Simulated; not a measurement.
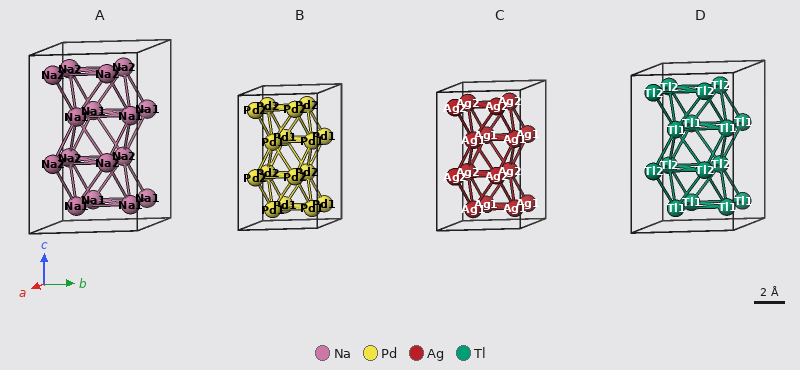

One structure type (space group P6_3/mmc for the parent) with different elements on its sites, each relaxed in cell and atoms to zero pressure (within 0.1 GPa). The picture is a ball-and-stick view of the cell of the calculation, repeated to show the pattern, seen slightly off an axis.

Computed with DFT PBEsol, scalar-relativistic, plane waves, PAW. Set-up: plane-wave cutoff 420 eV; occupations gaussian; smearing width 0.1 eV; no spin polarisation. The k-mesh is chosen for each cell (12×12×8, 18×18×10).

Q: Give the formulas, and rank the crystals by volume per atom, smallest first.

A: B = Pd (14.6 Å³), C = Ag (16.7 Å³), D = Tl (28.7 Å³), A = Na (36.3 Å³).

Q: Which have a band gap?

A: Na: metallic; Pd: metallic; Ag: metallic; Tl: metallic.

Run times: 4 of the runs behind this (PBEsol cell relaxation; inputs of 2 atoms) needed 9.6 to 45 s of wall time each, on one thread of Arm Neoverse V2 or Intel Xeon Platinum 8488C (Sapphire Rapids). The hosts were shared, so the times are rough. The program was a development build.
